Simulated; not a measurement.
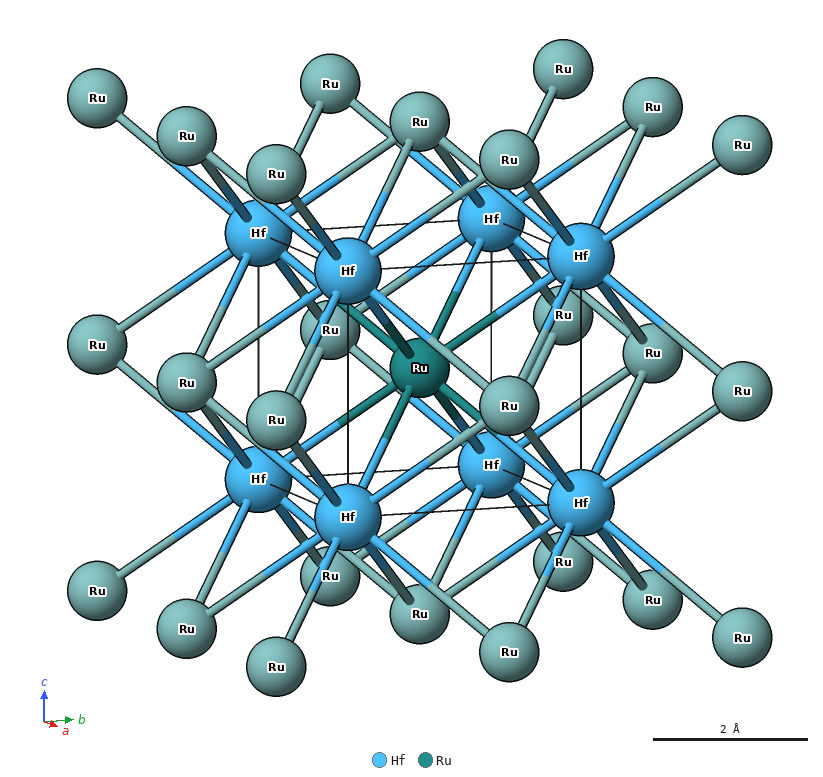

Ball-and-stick representation of a periodic structure, projected slightly off an axis. The edges of the conventional unit cell are marked. Atoms just outside the outline that bond to atoms inside are added, in fainter colours.

HfRu, caesium chloride (CsCl, B2) type, space group Pm-3m (No. 221), a = 3.248 Å, b = 3.248 Å, c = 3.248 Å, α = 90.00°, β = 90.00°, γ = 90.00°. Provenance: a structure as deposited in the Crystallography Open Database. Earlier steps of the study may have refined or changed the cell and positions. A calculation with the program used it as input.

This one geometry was computed with an electronic-structure code (DFT, plane waves, PAW) at four levels of theory: PBE, PBE with spin-orbit coupling, LDA and r2SCAN.

Which level gives the highest pressure at this volume, and what does that say about its equilibrium volume?

Answer. Highest: PBE (0.0 GPa) and PBE with spin-orbit coupling (-0.2 GPa), which points to the largest equilibrium volume. Lowest, with the smallest volume: LDA (-12.2 GPa). Levels within 0.5 GPa of each other can't be told apart.

How does the band gap change with the level of theory?

Answer. All levels give a metal.

Collect the results in a table.

Answer.
| level | cutoff (eV) | k-mesh of the run's cell | gap (eV) | pressure (GPa) |
| --- | --- | --- | --- | --- |
| PBE | 420 | 14×14×14 | metal | 0.0 |
| PBE with spin-orbit coupling | 420 | 14×14×14 | metal | -0.2 |
| LDA | 420 | 14×14×14 | metal | -12.2 |
| r2SCAN | 500 | 14×14×14 | metal | -3.2 |

Gaps are taken on the k-mesh, the band path or extra points of each run.

Wall times with 2 atoms in the input: PBE single point, 25 s; LDA single point, 26 s; r2SCAN single point, 40 s; PBE single point with spin-orbit coupling, 75 s. They ran on one thread of Arm Neoverse V1. Launch command: `dft run input.yaml --threads 1 --pin off --max-ram 2560MiB --backend cpu --events-out ev --progress --plain --runs-dir out`. The times give a sense of scale, and aren't a controlled comparison. The hosts were shared, so the times are rough. The program was a development build.
